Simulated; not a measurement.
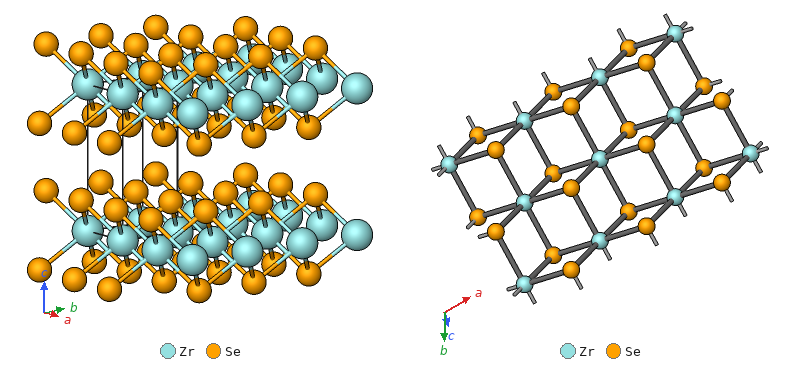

Left: the structure. Right: its underlying net. Nodes are coloured by element. One layer is drawn. Short stubs are edges that leave the cut-out.

The compound is ZrSe2 (space group P-3m1, No. 164), taken as a calculation's input that goes back to an entry of the Crystallography Open Database (an earlier step may have relaxed or displaced it).

Bonds are taken as Se–Zr below 3 Å. The graph is simplified in the usual way: terminal and isolated atoms are pruned, two-connected atoms become edges.

The result is a binodal (3,6)-connected, two-periodic (layers) net: Se is a 3-connected node; Zr is a 6-connected node, in the ratio 2:1. It is the kgd net, known from the layers of CdI2 (1T type). The layers lie parallel to (001).

```tsv
node	links	point symbol	coordination sequence
Se	3	4^3	3 12 9 24 15 36 21 48
Zr	6	4^6.6^6.8^3	6 6 18 12 30 18 42 24
```

Cost: the PBEsol single point behind this (18 atoms in its input) needed 8.1 s of wall time on 4 threads of Arm Neoverse V2. The host was shared, so the time is rough. The program was a development build.
